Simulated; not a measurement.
# TaN: 6 runs along one coordinate

System: TaN (P-6m2, 2 atoms in the cell).
Method: Kohn-Sham DFT of a periodic cell, PBE0, built-in PAW, no spin polarisation.

The 6 runs differ only in the geometry, by an even scaling of the cell at fixed fractional positions. The structure derives from an entry of the Crystallography Open Database.

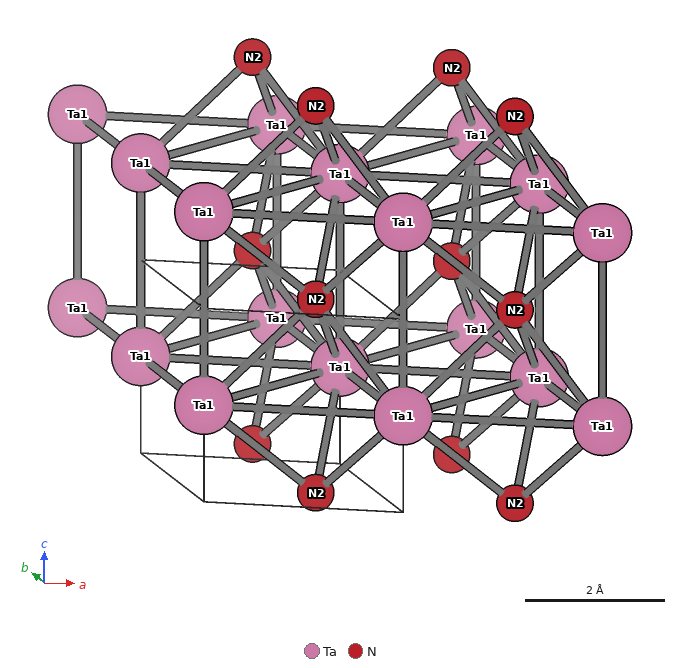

Figure 1. The structure of run 4 (ball-and-stick view of the cell of the calculation, repeated 2 × 2 × 2, seen slightly off an axis; atoms are numbered from 1 in the order of the input).

### Input of run 4
```yaml
crystal:
  lattice:
    - [2.938, 0.0, 0.0]
    - [-1.469, 2.5443826363, 0.0]
    - [0.0, 0.0, 2.883]
  atoms:
    - { symbol: Ta, position: [0.0, 0.0, 0.5] }
    - { symbol: "N", position: [0.6666666667, 0.3333333333, 0.0] }
hamiltonian:
  xc: pbe0
  pseudopotentials: { kind: paw }
kpoints:
  mp_grid: { grid: [6, 6, 6] }
scf:
  occupations: { method: fermi_dirac, width: 0.05 }
output:
  forces: true
  stress: true
  eigenvalues: true
```

Run 5 differs from it as follows:
```diff
-    - [2.938, 0.0, 0.0]
-    - [-1.469, 2.5443826363, 0.0]
-    - [0.0, 0.0, 2.883]
+    - [2.9574575207, 0.0, 0.0]
+    - [-1.4787287603, 2.5612333435, 0.0]
+    - [0.0, 0.0, 2.9020932717]
```

### Results, with one run withheld

| run | volume per atom (Å³) | free energy per atom, from the lowest run given (meV) | pressure (GPa) |
| --- | --- | --- | --- |
| 1 | 10.129 | 35.33 | 22.17 |
| 2 | 10.345 | 11.98 | 12.77 |
| 3 | 10.560 | 0.60 | 4.32 |
| 4 | 10.776 | 0.00 | −3.28 |
| 5 | 10.991 | ? | ? |
| 6 | 11.422 | 52.52 | −21.78 |

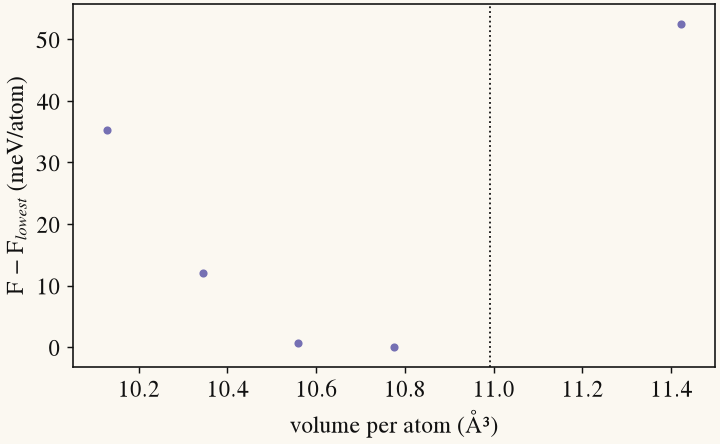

Figure 2. Free energy per atom of the runs given; the dotted line marks run 5.

What should run 5 give?

A cubic polynomial in V^(−2/3) (the Birch–Murnaghan form), fitted to the 5 runs given, misses them by at most 0.02 meV per atom. With x = V^(−2/3) − 0.20683 Å⁻², it reads F = −0.72726 + 837.04 x + 6.5937e+05 x² + 2.3098e+05 x³ (meV per atom). At run 5 it gives 9.04 meV per atom, and the run itself gives 9.04. The slope of the fit gives a pressure −dF/dV of −10.10 GPa there, and the run prints −10.10 GPa. The fit has its minimum at 10.680 Å³ per atom, where V d²F/dV² gives 374 GPa. Cell shape and fractional positions are held, so this is the stiffness under even scaling; the relaxed bulk modulus wasn't computed.

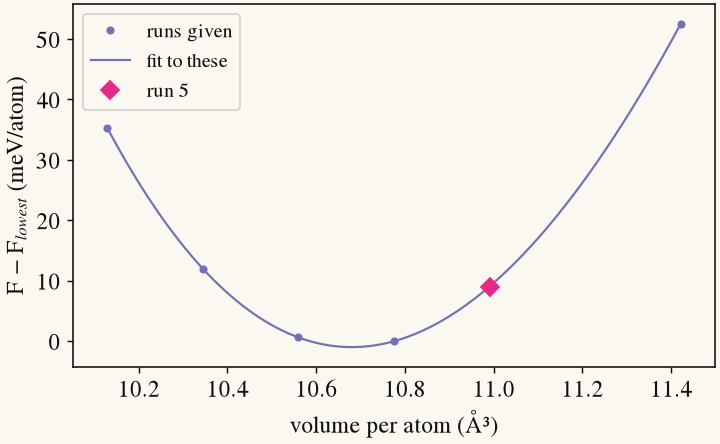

Figure 3. The fit and the withheld run.

### Output, shortened to warnings, some set-up lines, iterations and results (run 5)
```
Warning: output.stress: scf.convergence.dr2_threshold = 1e-7 eV (the SCF's general default) is looser than the 2e-10 eV advised for a printed stress (1e-10 eV for each atom of the cell: 2). What an SCF threshold leaves in a stress goes as its square root, and in the free energy as the threshold itself, and one threshold admits the most on a small cell: of the crystals measured, under no hybrid …
Warning: output.stress: scf.exx.energy_threshold = 1e-6 eV is looser than the 2e-8 eV advised for a stress under a hybrid functional (1e-8 eV for each atom of the cell: 2). Every SCF of the exchange loop can meet its threshold on dr2 while the loop round them stops early: no threshold on dr2 bounds what that leaves in the stress. Set scf.exx.energy_threshold to 2e-8 eV or tighter. The threshold …
Basis set: ecut = 420 eV, 405 PW (Γ), exchange–correlation on 40×40×40 points (8 copies of the dense FFT grid, shifted against one another)
Symmetry: 12 space group operations
k-points: 28 of 216 (time reversal used)
Initial density: superposition of atomic densities (neutral atoms: chi_scale 0, normalization atom), corrected by the library's trained network
[...]
SCF iter   1: F=—  HF=-10318.512791 eV  |F-HF|=—  |Δ(HF+E_count)|=         —  Δρ=8.45e-3  dr2=8.53e-3  ethr=1.77e-3  ⟨swp⟩=4.8  Hψ=1426  notcnv=0
SCF iter   2: F=—  HF=-10318.512491 eV  |F-HF|=—  |Δ(HF+E_count)|=   3.00e-4  Δρ=3.86e-3  dr2=1.38e-3  ethr=4.74e-5  ⟨swp⟩=3.1  Hψ=781  notcnv=0
SCF iter   3: F=—  HF=-10318.512936 eV  |F-HF|=—  |Δ(HF+E_count)|=   4.45e-4  Δρ=5.49e-4  dr2=2.17e-5  ethr=1.11e-7  ⟨swp⟩=3.0  Hψ=1559  notcnv=0
SCF iter   4: F=—  HF=-10318.512949 eV  |F-HF|=—  |Δ(HF+E_count)|=   1.30e-5  Δρ=7.69e-5  dr2=1.18e-6  ethr=1.11e-7  ⟨swp⟩=3.0  Hψ=764  notcnv=0
SCF iter   5: F=—  HF=-10318.512949 eV  |F-HF|=—  |Δ(HF+E_count)|=   2.10e-7  Δρ=1.49e-5  dr2=3.96e-8  ethr=6.54e-9  ⟨swp⟩=3.0  Hψ=692  notcnv=0
[... 16 lines ...]
SCF iter   3: F=—  HF=-10316.788245 eV  |F-HF|=—  |Δ(HF+E_count)|=   2.28e-4  Δρ=1.38e-4  dr2=4.65e-6  ethr=4.15e-10  ⟨swp⟩=4.3  Hψ=1248  notcnv=0
SCF iter   4: F=—  HF=-10316.788244 eV  |F-HF|=—  |Δ(HF+E_count)|=   1.30e-6  Δρ=7.69e-6  dr2=1.24e-7  ethr=4.15e-10  ⟨swp⟩=4.2  Hψ=1021  notcnv=0
SCF iter   5: F=—  HF=-10316.788245 eV  |F-HF|=—  |Δ(HF+E_count)|=   7.81e-7  Δρ=1.77e-5  dr2=6.72e-8  ethr=2.61e-11  ⟨swp⟩=4.2  Hψ=1229  notcnv=0
SCF iter   6: F=-10316.788245 eV  HF=-10316.788245 eV  |F-HF|=2.73e-11  |Δ(HF+E_count)|=   1.99e-8  Δρ=7.38e-7  dr2=4.25e-9  ethr=2.61e-11  ⟨swp⟩=4.1  Hψ=943  notcnv=0
SCF 4 converged in 6 iterations: F = -10316.788245 eV  dr2 = 4.25e-9
  Residual-converged pass: ⟨swp⟩=2.8  Hψ=566  notcnv=0  max |occ|·‖R‖ = 2.4e-6 eV (tolerance 2.4e-6 eV)  dr2=4.25e-9  dr2_onsite=5.38e-12  max |Δocc| = 2.7e-14
hybrid outer 3: dexx = +6.153e-7 eV, tail = 9.34e-9 eV, Δε = 5.03e-3 eV (about 1.85e-4 eV left of the loop's levels)
hybrid SCF converged: 3 outer / 15 inner (+7 warm-up), last move |dexx| = 6.15e-7 eV, tail = 9.34e-9 eV
Stability not checked: this state was not tested for a lower state beside it, because the functional holds exact exchange (a hybrid, or Hartree-Fock), whose exchange loop this test does not read (fock_operator; see scf.lower_state_search)
Free energy (F): -10316.788245 eV
Frozen-core exchange: fock
Harris-Foulkes:  -10316.788245 eV  (|F-HF|=2.73e-11)
Internal energy: -10316.787203 eV  (E = F + TS)
E sigma→0 (E₀):  -10316.787724 eV
Entropy (-TS):   -0.001041 eV (-0.521 meV/atom)
Fermi energy:    20.377353 eV
--- Per-component energies (eV) ---
  E_band       = -100.521131
  E_kinetic    = 496.299259
  E_local      = -609.831035  (includes V_loc(G=0)·N_el)
  E_nonlocal   = 60.466680
  E_hartree    = 203.549638
  E_xc         = -215.634651
  E_vxc        = -217.527167  (∫ρ·V_xc dr)
  E_exx        = -57.113245  (= α·E_x^exact, valence–valence)
  E_paw        = -8528.125600  (= ΣΔE_a)
  E_vpaw       = -122.801731  (= ΣTr[D̂ρ^β])
  E_aug_tail   = 0.000216  (compensation charges beyond the density's cutoff)
  E_ewald      = -1663.009494
  E_core_change = -3.388971  (= ΣΔE_core)
  E_smearing   = -0.001041  (= −TS)
  E_closure    = 0.000000  (closes the sum)
  Σ components = -10316.788245   (vs F -10316.788245, Δ=1.82e-12)
--- Forces (eV/Å), atoms counted from 1 ---
  atom   1  Ta    -0.00000000    -0.00000000     0.00000000
  atom   2  N     -0.00000000    -0.00000000     0.00000000
  max |Σ_I F_I| component: 4.44e-16 eV/Å
--- Stress (GPa, compression-positive) ---
       -9.879796       0.000000       0.000000
        0.000000      -9.879796       0.000000
        0.000000       0.000000     -10.555350
  P = ⅓ Tr σ = -10.1050 GPa (-101.050 kbar)
```

The program warns: the exchange loop's threshold is looser than advised for the stress; the SCF threshold is looser than advised for the printed stress. Spin–orbit coupling is left out, which matters for Ta.

Timing: 6 timed runs behind this (PBE0 single point; inputs of 2 atoms) needed 11 to 18 s of wall time each (median 14 s), on one NVIDIA H100 GPU, with 2 threads of AMD EPYC 7R13 (Zen 3). The hosts were shared, and the program was a development build.
